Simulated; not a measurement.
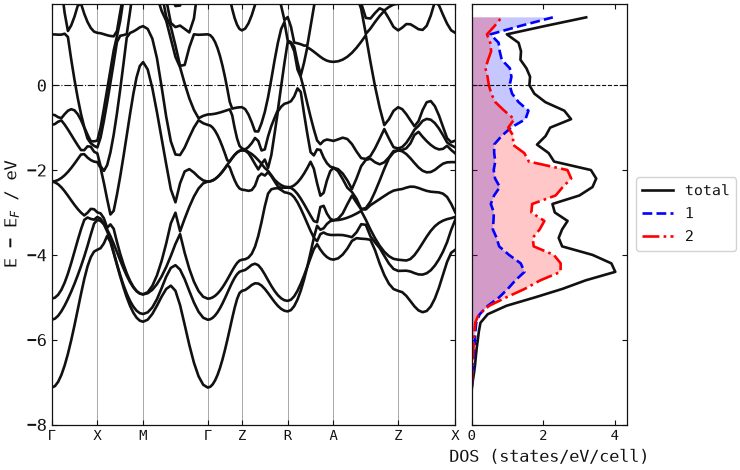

Band structure and density of states. Energies are counted from the Fermi level. The path runs straight from each named point to the next. The partial curves are projected on Löwdin-orthogonalised atomic shells.

The material is NbRh, space group P4/mmm (No. 123), 2 atoms in the cell.

DFT, PBEsol, PAW with the program's default frozen-core files, scalar-relativistic, no spin polarisation, 14×14×11 k mesh, 420 eV cutoff, Fermi-Dirac smearing of 0.05 eV.

The numbered curves are projections. Which is which? The candidates: Nb, Rh.

1 is Nb; 2 is Rh.

Is there a gap at the Fermi level?

A metal: 4 bands cross the Fermi level along this path.

Cost: the run behind this (2 atoms in its input) took 20 s (wall time) on one thread of Arm Neoverse V1, with a peak memory of 0.44 GiB. The host was shared, so the time is rough. The program was a development build.
